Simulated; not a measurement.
System: LiMg$_{16}$O$_{16}$ (cell with a defect).

Input file:

```
crystal:
  lattice:
    - [-4.2535896552, -4.2535896552, 4.2535896552]
    - [4.2535896552, 4.2535896552, 4.2535896552]
    - [-4.2535896552, 4.2535896552, -4.2535896552]
  atoms:
    - { symbol: Mg, position: [0.75, 0.5, 0.75] }
    - { symbol: Mg, position: [0.0, 0.5, 0.5] }
    - { symbol: Mg, position: [0.75, 0.75, 0.5] }
    - { symbol: Mg, position: [0.2458690091, 0.5013259138, 0.2619438972], spin: 0.111 }
    - { symbol: Mg, position: [0.0, 0.75, 0.25] }
    - { symbol: Mg, position: [0.75, 0.0, 0.25] }
    - { symbol: Mg, position: [0.5, 0.5, 0.0] }
    - { symbol: Mg, position: [0.25, 0.75, 0.0] }
    - { symbol: Mg, position: [-0.0033705372, -0.0021072089, 0.0033221524], spin: 0.111 }
    - { symbol: Mg, position: [0.7513981256, 0.2420349063, 0.0005074523], spin: 0.111 }
    - { symbol: Mg, position: [0.5, 0.75, 0.75] }
    - { symbol: Mg, position: [0.25, 0.0, 0.75] }
    - { symbol: Mg, position: [-0.0137041437, 0.2464050021, 0.7490755143], spin: 0.111 }
    - { symbol: Mg, position: [0.5, 0.0, 0.5] }
    - { symbol: Mg, position: [0.25, 0.25, 0.5] }
    - { symbol: Mg, position: [0.5, 0.25, 0.25] }
    - { symbol: O, position: [-0.0007460343, 0.4997181359, -0.0135926199], spin: 0.111 }
    - { symbol: O, position: [0.25, 0.5, 0.75] }
    - { symbol: O, position: [0.0, 0.75, 0.75] }
    - { symbol: O, position: [0.5, 0.5, 0.5] }
    - { symbol: O, position: [0.25, 0.75, 0.5] }
    - { symbol: O, position: [0.0, 0.0, 0.5] }
    - { symbol: O, position: [0.75, 0.5, 0.25] }
    - { symbol: O, position: [0.5, 0.75, 0.25] }
    - { symbol: O, position: [0.25, 0.0, 0.25] }
    - { symbol: O, position: [-0.0010091516, 0.243361489, 0.2408458423], spin: 0.111 }
    - { symbol: O, position: [0.75, 0.75, 0.0] }
    - { symbol: O, position: [0.5, 0.0, 0.0] }
    - { symbol: O, position: [0.247848795, 0.2571409061, 0.0058379031], spin: 0.111 }
    - { symbol: O, position: [0.7457548704, -0.0066856783, 0.7428829171], spin: 0.111 }
    - { symbol: O, position: [0.5, 0.25, 0.75] }
    - { symbol: O, position: [0.75, 0.25, 0.5] }
    - { symbol: Li, position: [0.0003478532, 0.2591703175, 0.0054069296], spin: 0.111 }
  host:
    lattice:
      - [0.0, 2.1267948276, 2.1267948276]
      - [2.1267948276, 0.0, 2.1267948276]
      - [2.1267948276, 2.1267948276, 0.0]
    atoms:
      - { symbol: Mg, position: [0.0, 0.0, 0.0] }
      - { symbol: O, position: [0.5, 0.5, 0.5] }
basis:
  ecutwfc: 420
  xc_grid: 2
kpoints:
  mp_grid: { grid: [2, 2, 2], shift: [0.5, 0.5, 0.5] }
hamiltonian:
  xc: pbe
scf:
  occupations: { method: gaussian, width: 0.02 }
  lower_state_search: "off"
output:
  forces: true
  stress: false
  eigenvalues: true
  populations: true
  charged_corrections:
    defect_position: [0.0, 0.25, 0.0]
    epsilon: [[11.1919, 0.0, 0.0], [0.0, 11.1919, 0.0], [0.0, 0.0, 11.1919]]
  write_density: true
  write_potential: true
  elf: true
  volumetric_format: npy
magnetization:
  spin_polarized: true
relax:
  adjacent_minimum: "off"
  f_tol: 0.03
  max_steps: 40
```

Launched as:

```sh
dft run input.yaml --threads 8 --pin off --max-ram 16384MiB --backend cpu --events-out ev --progress --plain --runs-dir out
```

The fields are those of the relaxed geometry.

Spin-polarised.

All numbers below come from DFT PBE, scalar-relativistic, plane waves, PAW.

### What can the converged valence pseudo-density and electron localisation function tell about the bonding?

Li–O (1.80 Å): ρ is about 0.59 e/Å³ halfway; the ELF peaks at about 0.85 in the valence shell of O, 0.7 Å from its nucleus, and is about 0.60 at the midpoint.
Mg–O (2.02 Å): ρ at the midpoint is about 0.41 e/Å³; the ELF peaks at about 0.85 in the valence shell of O, 0.6 Å from its nucleus, and is about 0.35 at the midpoint.
Mg–O (2.11 Å): the density is about 0.33 e/Å³ at the midpoint; the ELF peaks at about 0.85 in the valence shell of O, 0.6 Å from its nucleus, and is about 0.30 at the midpoint.
Mg–O (2.26 Å): ρ at the midpoint is about 0.26 e/Å³; the ELF peaks at about 0.85 in the valence shell of O, 0.7 Å from its nucleus, and is about 0.35 at the midpoint.

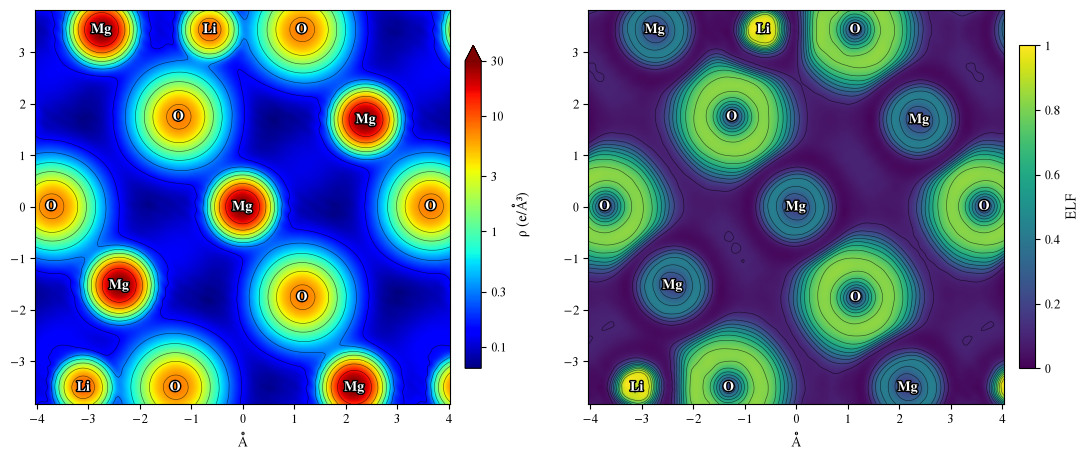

Computed valence pseudo-density and electron localisation function on the (011̄) plane of the calculation cell, in this order. 

The density is the valence pseudo-density of a PAW calculation; it isn't the true density close to the nuclei.

The PBE relaxation behind this (33 atoms in its input) took 49 s of wall time on 8 threads of Arm Neoverse V2, with a peak memory of 1.9 GiB. The machine was shared, so the time is rough. The program was a development build.
